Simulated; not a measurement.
```
CELL_PARAMETERS angstrom
4.33809 0.00000 0.00000
0.00000 2.50475 0.00000
-1.40612 0.00000 3.57153
ATOMIC_POSITIONS crystal
C 0.16664 0.00000 0.99991
C 0.66664 0.50000 0.99991
C 0.33336 0.50000 0.00009
C 0.83336 0.00000 0.00009
```

Space group C2/m; a cell that goes back to a database of computed crystals (as listed there, or changed since), not necessarily the ambient phase; computed pressure about −13 GPa in this cell.

These are results of Kohn-Sham DFT of a periodic cell, PBEsol, built-in PAW, not measurements.

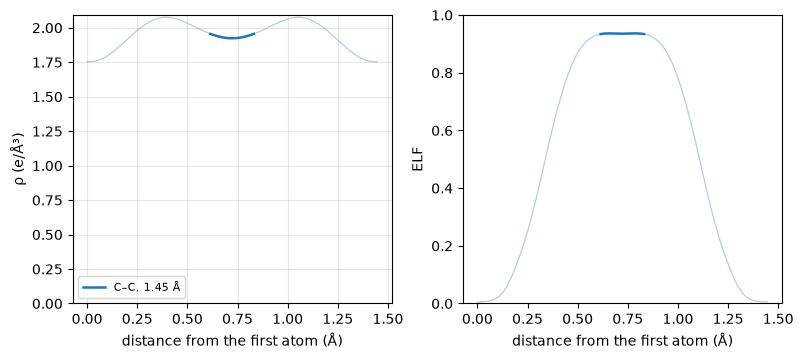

C. Valence electron density and electron localisation function along straight lines between neighbouring atoms. Thin, pale parts lie inside the atomic spheres.

Core electrons are frozen (PAW), and the valence fields are smoothed inside the atomic spheres.

What can be read from the curves?

C–C (1.45 Å): the density is about 1.9 e/Å³ at the midpoint; the ELF peaks at about 0.95 between the atoms: a covalent bond.

Timing: the PBEsol single point behind this (2 atoms in its input) took 3.1 s (wall time) on 2 threads of Intel Xeon at 2.7 GHz, with a peak memory of 0.36 GiB. The host was shared, so the time is rough. The program was a development build.
